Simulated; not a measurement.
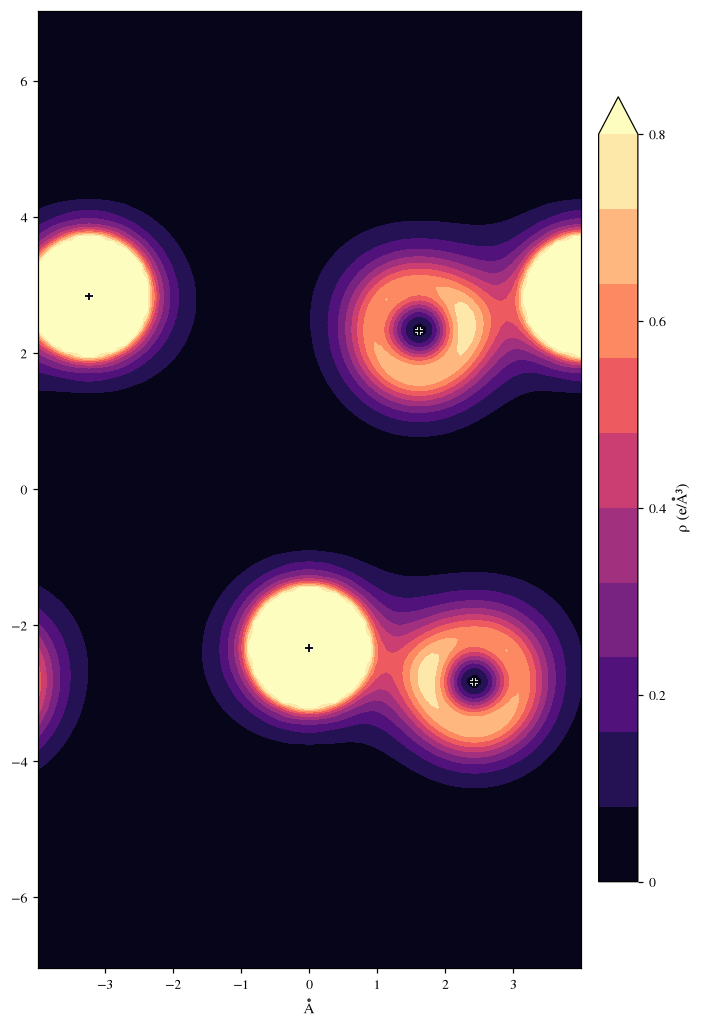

The valence electron density on a plane through atoms (crosses mark nuclei in the plane).

These are results of DFT PBE+D3(BJ), scalar-relativistic, plane waves, PAW, not measurements.

Candidates:
A. InP (slab), a = 4.20 Å, b = 4.20 Å, c = 18.51 Å, α = 90.00°, β = 90.00°, γ = 120.00°. A point of a scan over the structure, not its minimum; PAW files of the earlier set (soft_1).
B. CdTe (slab), a = 4.68 Å, b = 4.68 Å, c = 18.56 Å, α = 90.00°, β = 90.00°, γ = 120.00°. A point of a scan over the structure, not its minimum; PAW files of the earlier set (soft_1).
C. Te2Mo (slab), a = 3.78 Å, b = 3.78 Å, c = 33.27 Å, α = 90.00°, β = 90.00°, γ = 120.00°. A point of a scan over the structure, not its minimum; not relaxed (largest force 1.7 eV/Å); computed without spin polarisation; PAW files of the earlier set (soft_1).

Which candidate gave the map?

Answer. Candidate A: InP on the (110) plane of the calculation cell, a cut from vacuum to vacuum, which holds In and P. In–P (2.48 Å): ρ at the midpoint is about 0.49 e/Å³.

Wall times: PBE+D3(BJ) single point (2 runs, 3 to 4 atoms), 23 to 25 s each; PBE+D3(BJ) relaxation (4 atoms), 1.9 min. They ran on one thread of Arm Neoverse V1. The times give a sense of scale, and aren't a controlled comparison. The hosts were shared, so the times are rough. The program was a development build.
